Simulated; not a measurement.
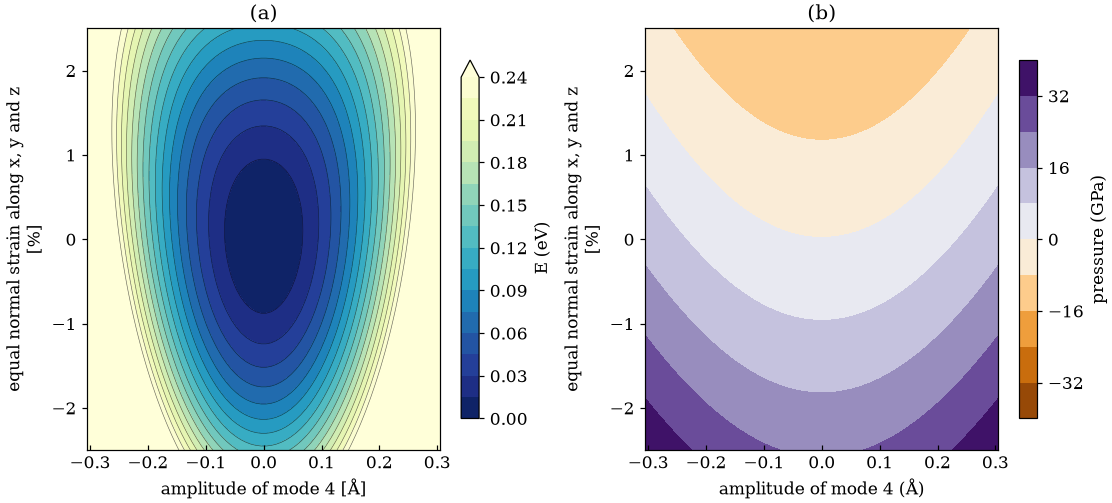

SiRu (Pm-3m, No. 221; 2 atoms in the cell). The energy is mapped over a normal mode and a strain (zone-centre modes of the 2-atom cell of this scan) (x, y and z along the cube axes). First axis: amplitude of mode 4 (221 cm⁻¹), largest displacement in the unstrained cell. Second axis: equal normal strain along x, y and z. Nothing is relaxed (the pattern is fixed in fractional coordinates). Grid: 11 × 7 points; 42 points were computed and 35 follow by symmetry. Points are written as (first, second). Energies: eV per cell, counted from the lowest grid point. Method: DFT PBE, scalar-relativistic, plane waves, PAW. Settings: cutoff 420 eV, k-mesh 16×16×16, gaussian smearing 0.15 eV, no spin polarisation.

Panel (a) is the energy and panel (b) the computed pressure on the same grid.

The picture shows filled contours, one colour for all values above the top of the scale. Between grid points the surface is interpolated.

Q: How does the pressure vary over the map, and what is it at the lowest grid point?

A: It runs from −15.6 GPa at (0.000 Å, 2.50 %) to 39.2 GPa at (−0.305 Å, −2.50 %). At the lowest grid point, (0.000 Å, 0.00 %), it is 0.2 GPa.

Time and hardware: the run behind this (2 atoms in its input) took 7.4 min of wall time on one thread of Arm Neoverse V1. Command: `dft run input.yaml --threads 1 --pin off --max-ram 2048MiB --backend cpu --events-out ev --progress --plain --runs-dir out`. The host was shared, so the time is rough. The program was a development build.
